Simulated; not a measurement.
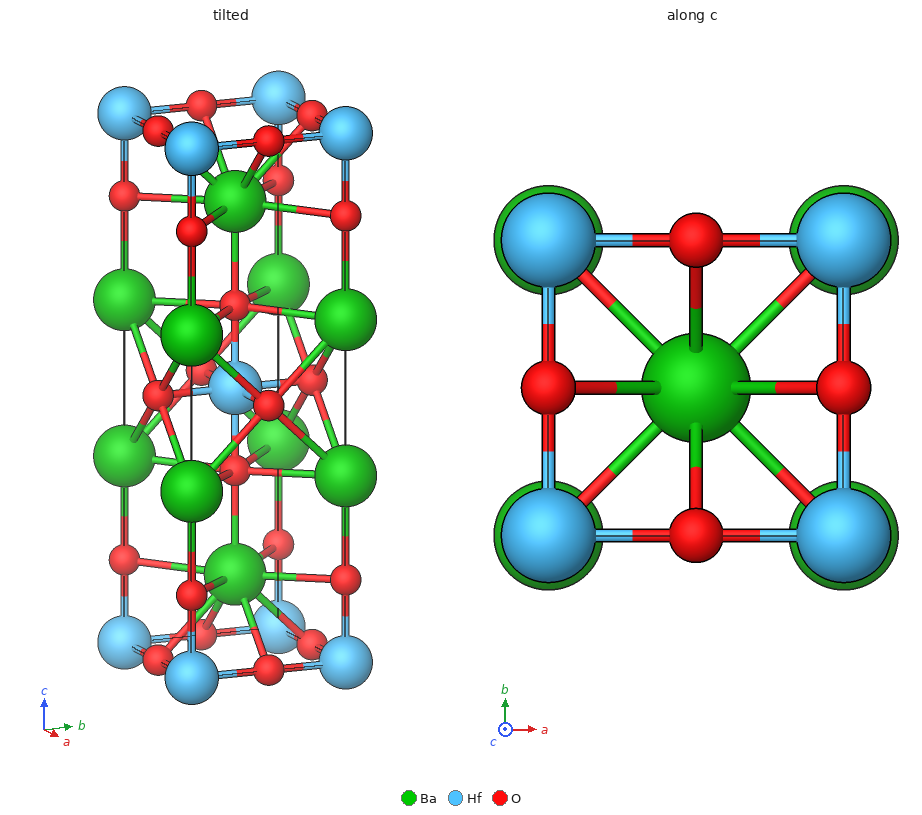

Ball-and-stick drawing of the structure, looking slightly off an axis and along the c axis. Lines trace the edges of the conventional unit cell.

Ba2HfO4, K₂NiF₄ type, space group I4/mmm (No. 139), a = 4.167 Å, b = 4.167 Å, c = 13.481 Å, α = 90.00°, β = 90.00°, γ = 90.00°. The cell started as a structure listed in the Materials Project. Earlier steps of the study, as a rule a relaxation of our own, may have changed the cell and positions, so they can lie some per cent off the listed ones. It was run through an electronic-structure code as a DFT input.

This one geometry was computed with an electronic-structure code (DFT, plane waves, PAW) at five levels of theory: PBE, PBE0, r2SCAN, HSE06 and PBE with spin-orbit coupling. It was relaxed beforehand with r2SCAN.

### Which level gives the highest pressure at this volume, and what does that say about its equilibrium volume?

Highest: PBE (2.5 GPa) and PBE with spin-orbit coupling (2.4 GPa), which points to the largest equilibrium volume. Lowest, with the smallest volume: PBE0 (-0.4 GPa), r2SCAN (0.0 GPa) and HSE06 (-0.4 GPa). Levels within 0.5 GPa of each other can't be told apart.

### How does the band gap change with the level of theory?

PBE with spin-orbit coupling: a gap of 3.45 eV, indirect; PBE: a gap of 3.45 eV, indirect; r2SCAN: a gap of 3.84 eV, indirect; HSE06: a gap of 4.85 eV, indirect; PBE0: a gap of 5.59 eV, indirect.

### Collect the results in a table.

| level | cutoff (eV) | k-mesh of the run's cell | gap (eV) | pressure (GPa) |
| --- | --- | --- | --- | --- |
| PBE | 420 | 8×8×8 | 3.45 | 2.5 |
| PBE0 | 420 | 6×6×6 | 5.59 | -0.4 |
| r2SCAN | 500 | 8×8×8 | 3.84 | 0.0 |
| HSE06 | 420 | 6×6×6 | 4.85 | -0.4 |
| PBE with spin-orbit coupling | 420 | 8×8×8 | 3.45 | 2.4 |

Gaps are taken on the k-mesh, the band path or extra points of each run.

Cost: 5 timed runs behind this (inputs of 7 atoms) needed 8.5 s to 7.4 min of wall time each (median 54 s), on 4 threads of Arm Neoverse V2. For example: PBE band structure, 8.5 s; r2SCAN single point, 16 s; HSE06 single point, 7.3 min; PBE0 single point, 7.4 min. Launch command: `dft run input.yaml --threads 4 --pin off --max-ram 6451MiB --backend cpu --events-out ev --progress --plain --runs-dir out`. This isn't a like-for-like benchmark. The hosts were shared, and the program was a development build.
